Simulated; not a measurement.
# SrHfO3: normal modes, part 2 of 4

The task, for SrHfO3: relax the cell and compute the harmonic modes.

DFT PBE, scalar-relativistic, plane waves, PAW. The steps go on from the part before.

## Step 3: Relaxing cell and atoms

Contents of input.yaml:

```yaml
crystal:
  lattice:
    - [-2.86398873, 2.86398873, 4.13293602]
    - [2.86398873, -2.86398873, 4.13293602]
    - [2.86398873, 2.86398873, -4.13293602]
  atoms:
    - { symbol: Sr, position: [0.25, 0.75, 0.5] }
    - { symbol: Sr, position: [0.75, 0.25, 0.5] }
    - { symbol: Hf, position: [0.5, 0.5, 0.0] }
    - { symbol: Hf, position: [0.0, 0.0, 0.0] }
    - { symbol: O, position: [0.69841257, 0.19841257, 0.89682514] }
    - { symbol: O, position: [0.19841257, 0.30158743, 0.5] }
    - { symbol: O, position: [0.80158743, 0.69841257, 0.5] }
    - { symbol: O, position: [0.30158743, 0.80158743, 0.10317486] }
    - { symbol: O, position: [0.75, 0.75, 0.0] }
    - { symbol: O, position: [0.25, 0.25, 0.0] }
basis:
  ecutwfc: 420
kpoints:
  mp_grid: { grid: [6, 6, 6] }
hamiltonian:
  xc: pbe
scf:
  occupations: { method: gaussian, width: 0.02 }
output:
  forces: true
  stress: true
  eigenvalues: true
relax:
  adjacent_minimum: "off"
  f_tol: 0.005
  max_steps: 80
  cell: { stress_tol: 0.05 }
```

Run with:

```console
> dft run input.yaml --threads 2 --pin off --max-ram 5120MiB --backend cpu --events-out ev --progress --plain --runs-dir out
```

Standard output:

```text
Warning: RAYON_NUM_THREADS=2 ignored (pool sized by the plan → 2); use --threads N
Engine: dft, aarch64-unknown-linux-gnu
Pseudopotentials: kind: paw
Pseudopotential: Sr, paw, valence charge 10, recommended cutoff 420 eV (normal), Sr.paw
Pseudopotential: Hf, paw, valence charge 26, recommended cutoff 420 eV (normal), Hf.paw
Pseudopotential: O, paw, valence charge 6, recommended cutoff 420 eV (normal), O.paw
Functional definition: PBE
  parameter kappa = 0.804
  parameter beta = 0.06672455060314922
  exchange = pbe_x(kappa = kappa, mu = beta*pi^2/3)
  correlation = pbe_c(beta = beta)
Crystal: 10 atoms, lattice volume = 135.600 Å³
Basis set: ecut = 420 eV, 2677 PW (Γ), exchange–correlation on 80×80×80 points (8 copies of the dense FFT grid, shifted against one another)
Bands: 65, of which v1, the nominal top of the filled ones, is band 54 counted from 1 (53 counted from 0)
Symmetry: 16 space group operations
Space group: I4/mcm (ITA 140), of the structure as read, at distance tolerance 5.1e-5 Å
k-points: 30 of 216
Non-local potential: Sr, projectors of the file, l = 0: 3, l = 1: 2, l = 2: 2
Non-local potential: Hf, projectors of the file, l = 0: 3, l = 1: 2, l = 2: 2, l = 3: 3
Non-local potential: O, projectors of the file, l = 0: 2, l = 1: 2, l = 2: 1
PAW form: soft (Blöchl's): semilocal exchange-correlation on the pseudo side does not see the compensation charge
PAW one-centre angular grid: Sr, 110 points (default); XC on 64 Gauss nodes
PAW one-centre angular grid: Hf, 590 points (default); XC on 64 Gauss nodes
PAW one-centre angular grid: O, 110 points (default); XC on 64 Gauss nodes
Initial density: superposition of atomic densities (neutral atoms: chi_scale 0, normalization atom), corrected by the library's trained network
Initial wavefunctions: pseudopotential atomic-orbital guess
Functional: x = pbe(κ = 0.804, μ = 0.2195149727645171), c = pbe(β = 0.06672455060314922)
SCF iter   1: F=—  HF=-41954.111200 eV  |F-HF|=—  |Δ(HF+E_count)|=         —  Δρ=1.18e-3  dr2=1.16e-3  ethr=1.77e-3  ⟨swp⟩=8.8  Hψ=8404  notcnv=0  defer=3
preconditioner: auto → Resta (q_TF=auto, 2.627 Å⁻¹)  ε∞=4.3  [insulator: Δε(μ)=4.157 eV  Ē_g=17.928 eV  σ=0.020 eV  W_gap=1.00  n_scr=50 (ndim 8)  ℏωp=32.5 eV  f_vac=0.012  D(μ)=0.00/eV (n_scr^D=0)  ε∞_Penn≈4.3]
SCF iter   2: F=—  HF=-41954.120846 eV  |F-HF|=—  |Δ(HF+E_count)|=   9.65e-3  Δρ=8.40e-4  dr2=7.76e-4  ethr=1.07e-6  ⟨swp⟩=3.3  Hψ=5346  notcnv=0  defer=98
SCF iter   3: F=—  HF=-41954.120979 eV  |F-HF|=—  |Δ(HF+E_count)|=   1.33e-4  Δρ=3.91e-4  dr2=1.16e-4  ethr=7.19e-7  ⟨swp⟩=2.0  Hψ=3129  notcnv=0  defer=98
SCF iter   4: F=—  HF=-41954.121025 eV  |F-HF|=—  |Δ(HF+E_count)|=   4.53e-5  Δρ=1.62e-4  dr2=2.60e-5  ethr=1.08e-7  ⟨swp⟩=2.0  Hψ=2893  notcnv=0  defer=98
SCF iter   5: F=—  HF=-41954.121086 eV  |F-HF|=—  |Δ(HF+E_count)|=   6.13e-5  Δρ=7.53e-5  dr2=6.06e-6  ethr=2.41e-8  ⟨swp⟩=2.1  Hψ=3342  notcnv=0  defer=98
SCF iter   6: F=—  HF=-41954.121087 eV  |F-HF|=—  |Δ(HF+E_count)|=   7.88e-7  Δρ=1.75e-5  dr2=6.01e-7  ethr=5.61e-9  ⟨swp⟩=2.5  Hψ=3256  notcnv=0  defer=98
SCF iter   7: F=-41954.121087 eV  HF=-41954.121087 eV  |F-HF|=6.18e-9  |Δ(HF+E_count)|=   2.82e-8  Δρ=4.86e-6  dr2=4.40e-8  ethr=9.26e-11  ⟨swp⟩=9.9  Hψ=9910  notcnv=0
SCF 1 converged in 7 iterations: F = -41954.121087 eV  dr2 = 4.40e-8
relax step   1: F+E_penalty+E_count = -41954.12108679 eV  Δ(F+E_penalty+E_count) = +0.000e0 eV  max|allowed force component| = 1.256e-1 eV/Å  Δτ_max = 0.0000 Å  P = +5.765 GPa  Ω = 135.600 Å³  (7 SCF iters, dr2 threshold 1.00e-7 eV, accepted)
Crystal: 10 atoms, lattice volume = 141.702 Å³
Basis set: ecut = 420 eV, 2751 PW (Γ), exchange–correlation on 80×80×80 points (8 copies of the dense FFT grid, shifted against one another)
Initial density: handed on by an earlier stage of this run
Initial wavefunctions: those handed on with the density
iter 1 solved again at ethr=2.53e-5 eV; its pass at ethr=3.10e-3 eV (dr2=2.73e-2 eV) is discarded
SCF iter   1: F=—  HF=-41954.176182 eV  |F-HF|=—  |Δ(HF+E_count)|=         —  Δρ=4.37e-3  dr2=2.70e-2  ethr=2.53e-5  ⟨swp⟩=3.6  Hψ=8498  notcnv=0
preconditioner: auto → Resta (q_TF=auto, 2.608 Å⁻¹)  ε∞=4.4  [insulator: Δε(μ)=4.111 eV  Ē_g=16.893 eV  σ=0.020 eV  W_gap=1.00  n_scr=50 (ndim 8)  ℏωp=31.2 eV  f_vac=0.019  D(μ)=0.00/eV (n_scr^D=0)  ε∞_Penn≈4.4]
SCF iter   2: F=—  HF=-41954.169655 eV  |F-HF|=—  |Δ(HF+E_count)|=   6.53e-3  Δρ=1.95e-3  dr2=7.23e-3  ethr=2.50e-5  ⟨swp⟩=3.4  Hψ=3026  notcnv=0
SCF iter   3: F=—  HF=-41954.167804 eV  |F-HF|=—  |Δ(HF+E_count)|=   1.85e-3  Δρ=1.02e-3  dr2=1.51e-3  ethr=6.70e-6  ⟨swp⟩=3.2  Hψ=3488  notcnv=0
SCF iter   4: F=—  HF=-41954.167414 eV  |F-HF|=—  |Δ(HF+E_count)|=   3.90e-4  Δρ=2.57e-4  dr2=9.06e-5  ethr=1.40e-6  ⟨swp⟩=2.0  Hψ=3570  notcnv=0
SCF iter   5: F=—  HF=-41954.167546 eV  |F-HF|=—  |Δ(HF+E_count)|=   1.32e-4  Δρ=1.49e-4  dr2=2.58e-5  ethr=8.39e-8  ⟨swp⟩=2.0  Hψ=3596  notcnv=0
SCF iter   6: F=—  HF=-41954.167530 eV  |F-HF|=—  |Δ(HF+E_count)|=   1.54e-5  Δρ=3.71e-5  dr2=1.18e-6  ethr=2.39e-8  ⟨swp⟩=2.0  Hψ=3570  notcnv=0
SCF iter   7: F=-41954.167532 eV  HF=-41954.167532 eV  |F-HF|=2.73e-7  |Δ(HF+E_count)|=   1.52e-6  Δρ=1.35e-5  dr2=2.39e-7  ethr=9.26e-10  ⟨swp⟩=10.0  Hψ=9998  notcnv=0
SCF 2 converged in 7 iterations: F = -41954.167532 eV  dr2 = 2.39e-7
relax step   2: F+E_penalty+E_count = -41954.16753212 eV  Δ(F+E_penalty+E_count) = -4.645e-2 eV  max|allowed force component| = 1.782e-2 eV/Å  Δτ_max = 0.0061 Å  P = -2.101 GPa  Ω = 141.702 Å³  energy of the carried Pulay correction = -2.072e-2 eV  (7 SCF iters, dr2 threshold 1.00e-6 eV, accepted)
Crystal: 10 atoms, lattice volume = 139.874 Å³
Basis set: ecut = 420 eV, 2733 PW (Γ), exchange–correlation on 80×80×80 points (8 copies of the dense FFT grid, shifted against one another)
iter 1 solved again at ethr=2.73e-6 eV; its pass at ethr=3.10e-3 eV (dr2=2.95e-3 eV) is discarded
SCF iter   1: F=—  HF=-41954.187787 eV  |F-HF|=—  |Δ(HF+E_count)|=         —  Δρ=1.43e-3  dr2=1.95e-3  ethr=2.73e-6  ⟨swp⟩=2.4  Hψ=8317  notcnv=0
preconditioner: auto → Resta (q_TF=auto, 2.613 Å⁻¹)  ε∞=4.4  [insulator: Δε(μ)=4.100 eV  Ē_g=16.987 eV  σ=0.020 eV  W_gap=1.00  n_scr=50 (ndim 8)  ℏωp=31.4 eV  f_vac=0.014  D(μ)=0.00/eV (n_scr^D=0)  ε∞_Penn≈4.4]
SCF iter   2: F=—  HF=-41954.187485 eV  |F-HF|=—  |Δ(HF+E_count)|=   3.02e-4  Δρ=7.29e-4  dr2=5.95e-4  ethr=1.81e-6  ⟨swp⟩=2.6  Hψ=3002  notcnv=0
SCF iter   3: F=—  HF=-41954.187489 eV  |F-HF|=—  |Δ(HF+E_count)|=   4.67e-6  Δρ=3.33e-4  dr2=1.42e-4  ethr=5.51e-7  ⟨swp⟩=2.0  Hψ=2843  notcnv=0
SCF iter   4: F=—  HF=-41954.187458 eV  |F-HF|=—  |Δ(HF+E_count)|=   3.17e-5  Δρ=8.70e-5  dr2=1.09e-5  ethr=1.32e-7  ⟨swp⟩=2.0  Hψ=3570  notcnv=0
SCF iter   5: F=—  HF=-41954.187465 eV  |F-HF|=—  |Δ(HF+E_count)|=   7.37e-6  Δρ=6.04e-5  dr2=4.01e-6  ethr=1.01e-8  ⟨swp⟩=2.0  Hψ=3260  notcnv=0
SCF iter   6: F=-41954.187464 eV  HF=-41954.187464 eV  |F-HF|=2.80e-9  |Δ(HF+E_count)|=   1.40e-6  Δρ=1.36e-5  dr2=1.91e-7  ethr=9.26e-10  ⟨swp⟩=6.2  Hψ=9898  notcnv=0
SCF 3 converged in 6 iterations: F = -41954.187464 eV  dr2 = 1.91e-7
relax step   3: F+E_penalty+E_count = -41954.18746359 eV  Δ(F+E_penalty+E_count) = -1.993e-2 eV  max|allowed force component| = 1.611e-2 eV/Å  Δτ_max = 0.0130 Å  P = -0.119 GPa  Ω = 139.874 Å³  energy of the carried Pulay correction = -1.461e-2 eV  (6 SCF iters, dr2 threshold 1.00e-6 eV, accepted)
[... 9 lines left out ...]
relax step   4: F+E_penalty+E_count = -41954.18799079 eV  Δ(F+E_penalty+E_count) = -5.272e-4 eV  max|allowed force component| = 1.779e-3 eV/Å  Δτ_max = 0.0066 Å  P = -0.141 GPa  Ω = 139.816 Å³  energy of the carried Pulay correction = -1.441e-2 eV  (5 SCF iters, dr2 threshold 1.91e-7 eV, accepted)
[... 8 lines left out ...]
relax step   5: F+E_penalty+E_count = -41954.18847667 eV  Δ(F+E_penalty+E_count) = -4.859e-4 eV  max|allowed force component| = 7.265e-4 eV/Å  Δτ_max = 0.0010 Å  P = -0.003 GPa  Ω = 139.695 Å³  energy of the carried Pulay correction = -1.400e-2 eV  (4 SCF iters, dr2 threshold 1.75e-7 eV, accepted)
[... 8 lines left out ...]
relax step   6: F+E_penalty+E_count = -41954.18850546 eV  Δ(F+E_penalty+E_count) = -2.879e-5 eV  max|allowed force component| = 2.051e-4 eV/Å  Δτ_max = 0.0000 Å  P = +0.006 GPa  Ω = 139.689 Å³  energy of the carried Pulay correction = -1.399e-2 eV  (4 SCF iters, dr2 threshold 1.26e-8 eV, accepted)
[... 10 lines left out ...]
relax step   7: F+E_penalty+E_count = -41954.20518870 eV  Δ(F+E_penalty+E_count) = -1.668e-2 eV  max|allowed force component| = 6.338e-4 eV/Å  Δτ_max = 0.0000 Å  P = +0.219 GPa  Ω = 139.689 Å³  stress off target by 2.27e-1 GPa  SCF on the basis re-selected at this cell (its energy is not comparable with the rows above)  (6 SCF iters)
[... 9 lines left out ...]
relax step   8: F+E_penalty+E_count = -41954.20466252 eV  Δ(F+E_penalty+E_count) = +5.262e-4 eV  max|allowed force component| = 4.485e-5 eV/Å  Δτ_max = 0.0011 Å  P = +0.010 GPa  Ω = 139.882 Å³  energy of the carried Pulay correction = -6.634e-4 eV  (4 SCF iters, dr2 threshold 1.29e-7 eV, accepted)
iter 1 solved again at ethr=1.37e-6 eV; its pass at ethr=3.10e-3 eV (dr2=1.48e-3 eV) is discarded
SCF iter   1: F=—  HF=-41954.205259 eV  |F-HF|=—  |Δ(HF+E_count)|=         —  Δρ=2.65e-5  dr2=1.68e-7  ethr=1.37e-6  ⟨swp⟩=3.5  Hψ=13866  notcnv=0
eigensolver tolerance schedule: the retry pair's looser diagonalisation over-reported the residual by 8822.06 of it (diagonalisation noise at an unbounded share of the residual, at the tolerance the schedule requests for it); recorded, not acted on — ethr = c·dr2/N_el stays at c = 1.0e-1
preconditioner: auto → Resta (q_TF=auto, 2.613 Å⁻¹)  ε∞=4.4  [insulator: Δε(μ)=4.117 eV  Ē_g=16.977 eV  σ=0.020 eV  W_gap=1.00  n_scr=50 (ndim 8)  ℏωp=31.4 eV  f_vac=0.015  D(μ)=0.00/eV (n_scr^D=0)  ε∞_Penn≈4.4]
SCF iter   2: F=—  HF=-41954.205299 eV  |F-HF|=—  |Δ(HF+E_count)|=   3.95e-5  Δρ=1.43e-5  dr2=6.05e-8  ethr=1.56e-10  ⟨swp⟩=4.0  Hψ=5913  notcnv=0
SCF iter   3: F=—  HF=-41954.205301 eV  |F-HF|=—  |Δ(HF+E_count)|=   2.02e-6  Δρ=7.53e-6  dr2=6.62e-8  ethr=5.60e-11  ⟨swp⟩=2.0  Hψ=3570  notcnv=0
SCF iter   4: F=—  HF=-41954.205301 eV  |F-HF|=—  |Δ(HF+E_count)|=   1.90e-8  Δρ=2.04e-6  dr2=3.52e-9  ethr=5.60e-11  ⟨swp⟩=2.0  Hψ=3133  notcnv=0
SCF iter   5: F=—  HF=-41954.205301 eV  |F-HF|=—  |Δ(HF+E_count)|=   1.64e-8  Δρ=6.95e-7  dr2=4.56e-10  ethr=3.26e-12  ⟨swp⟩=2.1  Hψ=3161  notcnv=0
SCF iter   6: F=—  HF=-41954.205301 eV  |F-HF|=—  |Δ(HF+E_count)|=   3.56e-9  Δρ=3.64e-7  dr2=1.71e-10  ethr=1.00e-12  ⟨swp⟩=2.1  Hψ=3517  notcnv=0
SCF iter   7: F=-41954.205301 eV  HF=-41954.205301 eV  |F-HF|=0.00e0  |Δ(HF+E_count)|=  7.28e-11  Δρ=8.61e-8  dr2=1.15e-11  ethr=1.00e-12  ⟨swp⟩=5.6  Hψ=7172  notcnv=0
SCF 9 converged in 7 iterations: F = -41954.205301 eV  dr2 = 1.15e-11
relax step   9: F+E_penalty+E_count = -41954.20530078 eV  Δ(F+E_penalty+E_count) = -6.383e-4 eV  max|allowed force component| = 3.450e-5 eV/Å  Δτ_max = 0.0000 Å  P = +0.013 GPa  Ω = 139.882 Å³  stress off target by 1.44e-2 GPa  SCF on the basis re-selected at this cell (its energy is not comparable with the rows above)  (7 SCF iters)
basis re-selected at this cell: Δ(F+E_penalty+E_count) = -6.383e-4 eV, ΔP = +0.004 GPa vs the last step (what re-selecting the basis moved, of the pressure what is left beyond the Pulay correction that the steps carried, after the strain that the cell walked since its last selection, with what the two solves' SCF thresholds leave and, on support functions, any second-order correction that the steps lacked; it is no measure of the basis error at this ecutwfc). This SCF's stress stands 1.44e-2 GPa from its target on what of the cell is left free (relax.cell.stress_tol is 5.00e-2 GPa) and its largest allowed force component is 3.45e-5 eV/Å (relax.f_tol is 5.00e-3 eV/Å): within both
SCF converged after 7 iterations
Free energy (F): -41954.205301 eV
Harris-Foulkes:  -41954.205301 eV  (|F-HF|=0.00e0)
Internal energy: -41954.205301 eV  (E = F + TS)
E sigma→0 (E₀):  -41954.205301 eV
Fermi energy:    12.670111 eV
--- Per-component energies (eV) ---
  E_band       = -262.914236
  E_kinetic    = 2385.667518
  E_local      = -16302.439315  (includes V_loc(G=0)·N_el)
  E_nonlocal   = -1793.952049
  E_hartree    = 7161.312502
  E_xc         = -1393.251835
  E_vxc        = -1426.319308  (∫ρ·V_xc dr)
  E_paw        = -20193.045085  (= ΣΔE_a)
  E_vpaw       = 2551.488847  (= ΣTr[D̂ρ^β])
  E_aug_tail   = 0.014843  (compensation charges beyond the density's cutoff)
  E_ewald      = -11818.511880
  E_smearing   = -0.000000  (= −TS)
  E_closure    = 0.000000  (closes the sum)
  Σ components = -41954.205301   (vs F -41954.205301, Δ=0.00e0)
--- Forces (eV/Å), atoms counted from 1 ---
  atom   1  Sr    -0.00000000     0.00000000     0.00000000
  atom   2  Sr    -0.00000000     0.00000000     0.00000000
  atom   3  Hf     0.00000000     0.00000000    -0.00000000
  atom   4  Hf     0.00000000    -0.00000000     0.00000000
  atom   5  O      0.00003450     0.00003450     0.00000000
  atom   6  O     -0.00003450     0.00003450     0.00000000
  atom   7  O      0.00003450    -0.00003450     0.00000000
  atom   8  O     -0.00003450    -0.00003450    -0.00000000
  atom   9  O      0.00000000     0.00000000     0.00000000
  atom  10  O      0.00000000     0.00000000     0.00000000
  max |Σ_I F_I| component: 1.23e-17 eV/Å
--- Stress (GPa, compression-positive) ---
        0.014410       0.000000       0.000000
        0.000000       0.014410      -0.000000
        0.000000       0.000000       0.011339
  P = ⅓ Tr σ = 0.0134 GPa (0.134 kbar)
--- Band table (eV; the first three rows and the last of 30) ---
  k-point 0: bands = ["-49.1318", "-49.1297", "-21.9996", "-21.9687", "-18.0508", "-18.0245", "-18.0245", "-17.9329", "-17.8995", "-17.8995", "-6.0165", "-5.7181", "-5.4183", "-4.8289", "-4.8289", "-4.7729", "-4.2025", "-4.2025", "-3.9591", "-3.8212", "-3.8212", "-3.6306", "0.9950", "1.0020", "1.0020", "1.0272", "1.0299", "1.0304", "1.0315", "1.0315", "1.0461", "1.0462", "1.0462", "1.1151", "1.1165", "1.1165", "6.5189", "7.1223", "7.1324", "7.5510", "7.5828", "7.5828", "8.8643", "8.9121", "8.9121", "9.7410", "9.9346", "9.9346", "10.1279", "10.5042", "10.5444", "10.5444", "10.5777", "10.5777", "14.7285", "14.7285", "15.0707", "15.5334", "15.9710", "17.2935", "17.4333", "17.4333", "17.5418", "17.7286", "18.2775"]
  k-point 1: bands = ["-49.1316", "-49.1299", "-21.9973", "-21.9711", "-18.0523", "-18.0261", "-17.9917", "-17.9327", "-17.9317", "-17.8983", "-6.0406", "-5.6406", "-5.3704", "-5.0180", "-4.9178", "-4.8780", "-4.1496", "-4.0328", "-3.9540", "-3.8549", "-3.7675", "-3.5169", "0.9958", "1.0026", "1.0195", "1.0280", "1.0296", "1.0311", "1.0322", "1.0335", "1.0440", "1.0441", "1.0464", "1.0815", "1.1147", "1.1160", "6.5803", "7.1049", "7.3966", "7.6632", "7.7296", "7.7347", "8.4578", "8.8294", "8.9022", "9.4853", "9.5170", "9.7672", "9.9499", "10.3457", "10.3493", "10.4120", "10.4510", "10.5923", "14.8042", "15.2255", "15.5483", "16.0994", "16.3443", "17.2773", "17.3915", "17.6045", "17.8136", "18.2351", "18.2609"]
  k-point 2: bands = ["-49.1312", "-49.1303", "-21.9929", "-21.9759", "-18.0552", "-18.0294", "-17.9980", "-17.9294", "-17.9249", "-17.8958", "-6.1549", "-5.4954", "-5.3995", "-5.2734", "-5.1040", "-4.8477", "-4.0408", "-3.9438", "-3.8892", "-3.7967", "-3.6505", "-3.3290", "0.9969", "1.0034", "1.0277", "1.0290", "1.0293", "1.0293", "1.0367", "1.0396", "1.0397", "1.0400", "1.0475", "1.0666", "1.1143", "1.1153", "6.5623", "7.0360", "7.0661", "7.3676", "8.1186", "8.3186", "8.7043", "8.7737", "8.9898", "9.1211", "9.1482", "9.2186", "9.4020", "9.8544", "10.1102", "10.3138", "10.3437", "10.6117", "14.9808", "16.2010", "16.3688", "16.8232", "17.1442", "17.2419", "17.6126", "17.9605", "18.2441", "18.4156", "18.4647"]
  k-point 29: bands = ["-49.1312", "-49.1302", "-21.9907", "-21.9784", "-18.0562", "-18.0297", "-18.0297", "-17.9238", "-17.8953", "-17.8953", "-6.3075", "-5.6562", "-5.3344", "-5.1046", "-5.1046", "-4.7943", "-4.0178", "-4.0178", "-3.9068", "-3.6369", "-3.6369", "-3.3252", "1.0029", "1.0050", "1.0050", "1.0287", "1.0291", "1.0300", "1.0353", "1.0353", "1.0420", "1.0420", "1.0465", "1.0977", "1.1165", "1.1165", "6.7485", "6.8141", "6.9001", "7.1414", "8.4057", "8.4057", "8.7409", "8.8345", "8.8345", "8.9170", "8.9170", "9.4536", "9.5868", "9.5868", "9.7553", "10.4624", "10.5061", "10.5061", "15.4324", "16.5154", "16.5154", "17.0767", "17.1285", "17.2344", "17.5795", "17.5795", "17.7751", "18.3820", "18.4949"]
--- Relaxed structure (7 steps of the walk, 7 accepted, 2 SCFs on fresh bases) ---
  F+E_penalty+E_count = -41954.20530078 eV   max|allowed force component| = 3.450e-5 eV/Å   (the final SCF, on the basis selected at the relaxed cell)
  cell:  # Å, volume = 139.8817 Å³
    - [-2.89417385214877, 2.89417385214877, 4.174954442539889]
    - [2.89417385214877, -2.89417385214877, 4.174954442539889]
    - [2.89417385214877, 2.89417385214877, -4.174954442539889]
  atoms:
    - { symbol: Sr, position: [0.24999999999999994, 0.75, 0.49999999999999994] }
    - { symbol: Sr, position: [0.75, 0.24999999999999994, 0.49999999999999994] }
    - { symbol: Hf, position: [0.49999999999999994, 0.49999999999999994, 4.7350037880704873e-20] }
    - { symbol: Hf, position: [1.922393792783268e-21, 4.54276440879223e-20, 4.7350037880705565e-20] }
    - { symbol: O, position: [0.6952527825624398, 0.1952527825624397, 0.8905055651248796] }
    - { symbol: O, position: [0.19525278256243964, 0.3047472174375604, 0.5] }
    - { symbol: O, position: [0.8047472174375603, 0.6952527825624397, 0.5] }
    - { symbol: O, position: [0.3047472174375603, 0.8047472174375603, 0.10949443487512076] }
    - { symbol: O, position: [0.75, 0.75, 4.7350037880707106e-20] }
    - { symbol: O, position: [0.24999999999999997, 0.24999999999999997, 4.7350037880707503e-20] }
```

It took 89 s on 2 threads of Arm Neoverse V1, shared host; peak memory 0.57 GiB.

Step by step:

```
step  energy from step 1 (eV/cell)  largest force component (eV/Å)  pressure (GPa)  volume (Å³)
   1                        0.0000                          0.1256            5.77       135.60
   2                       -0.0464                          0.0178           -2.10       141.70
   3                       -0.0664                          0.0161           -0.12       139.87
   4                       -0.0669                          0.0018           -0.14       139.82
   5                       -0.0674                          0.0007            0.00       139.69
   6                       -0.0674                          0.0002            0.01       139.69
   7                       -0.0841                          0.0006            0.22       139.69
   8                       -0.0836                          0.0000            0.01       139.88
   9                       -0.0842                          0.0000            0.01       139.88
```

Step 1 is the start. Steps 7, 9 each repeat the geometry before them on a plane-wave basis chosen anew, so the energy can jump there without any move.

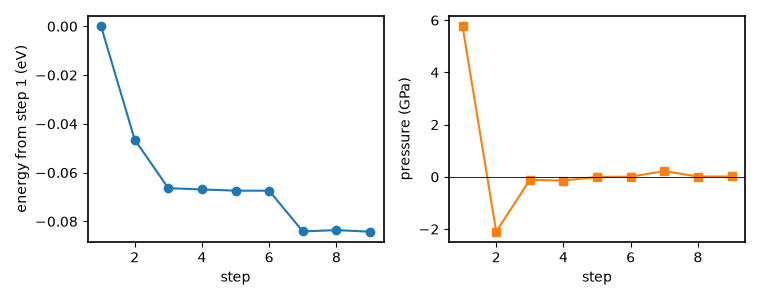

Energy and pressure along the relaxation.

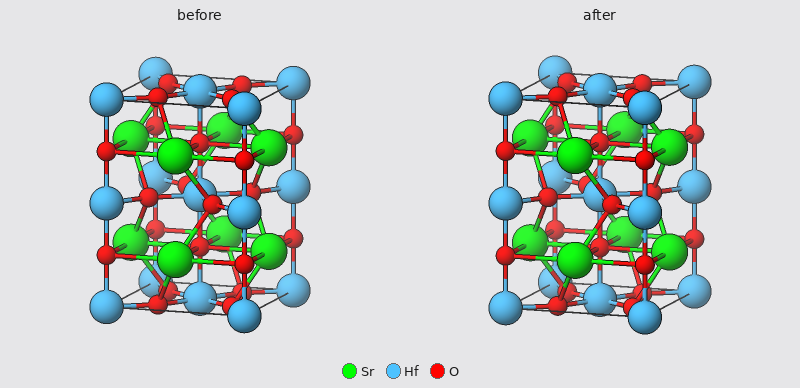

Before and after, at one scale. The change is too small to see at this scale.

Lengths and angles in the start's conventional setting:

|  | before | after | change |
| --- | --- | --- | --- |
| a (Å) | 5.728 | 5.788 | +1.1 % |
| b (Å) | 5.728 | 5.788 | +1.1 % |
| c (Å) | 8.266 | 8.350 | +1.0 % |
| volume (Å³/atom) | 13.56 | 13.99 | +3.2 % |
| shortest distance (Å) | 2.066 | 2.087 | +1.0 % |
| space group (0.01 Å) | I4/mcm | I4/mcm | same |

The run keeps the 16 symmetry operations of the start, so it could not have lowered the symmetry.

[end of part 2 of 4]
